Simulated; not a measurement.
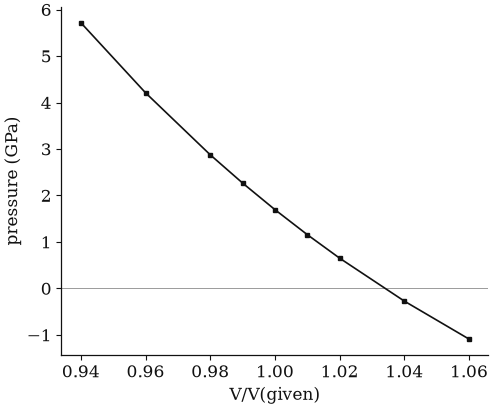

The plot gives the computed pressure against V/V(given) for AgCl, space group Cmcm (No. 63).

Structure:
```xyz
4
Lattice="1.8709 -5.5566 0.0000 1.8709 5.5566 0.0000 0.0000 0.0000 3.9240" Properties=species:S:1:pos:R:3 pbc="T T T"
Ag    1.8709    1.1496    2.9430
Ag    1.8709   -1.1496    0.9810
Cl    1.8709   -4.0613    0.9810
Cl    1.8709    4.0613    2.9430
```

Calculation: periodic Kohn-Sham DFT of a crystal at fixed atoms, scaled to the stated factor times the given cell; pressure positive in compression. Level: PBE.

```
       setting            value
        method  frozen-core PAW
    relativity           scalar
        k mesh            9×9×8
   occupations      Fermi–Dirac
smearing width          0.03 eV
   wave cutoff           420 eV
       PAW set           soft_2
```

V(given) is 20.40 Å³/atom.

From this curve and the settings, what does the calculation give for the largest field gradient Vzz at the same points?

The largest field gradient Vzz rises from −5.561 1e21 V/m² at V/V(given) 0.94 to −5.517 1e21 V/m² at 1.06.

```json
{"V/V(given)": "0.94", "largest field gradient Vzz (1e21 V/m²)": "-5.561"}
{"V/V(given)": "0.96", "largest field gradient Vzz (1e21 V/m²)": "-5.556"}
{"V/V(given)": "0.98", "largest field gradient Vzz (1e21 V/m²)": "-5.550"}
{"V/V(given)": "0.99", "largest field gradient Vzz (1e21 V/m²)": "-5.546"}
{"V/V(given)": "1.00", "largest field gradient Vzz (1e21 V/m²)": "-5.543"}
{"V/V(given)": "1.01", "largest field gradient Vzz (1e21 V/m²)": "-5.539"}
{"V/V(given)": "1.02", "largest field gradient Vzz (1e21 V/m²)": "-5.535"}
{"V/V(given)": "1.04", "largest field gradient Vzz (1e21 V/m²)": "-5.526"}
{"V/V(given)": "1.06", "largest field gradient Vzz (1e21 V/m²)": "-5.517"}
```

Limits of the calculation: field gradient without spin-orbit coupling on heavy atoms; the atomic fractions, and in a volume scan the shape, are frozen while scaling, which makes layered, chain and framework solids too stiff.

Time and hardware: 9 timed runs behind this (inputs of 4 atoms) needed 11 to 40 s of wall time each (median 15 s), on one thread of Intel Xeon Platinum 8375C (Ice Lake) or Intel Xeon Platinum 8488C (Sapphire Rapids). Launch command: `dft run input.yaml --threads 1 --pin off --max-ram 6144MiB --backend cpu --events-out ev --progress --plain --runs-dir out`. The hosts were shared with other jobs. The program was a development build.
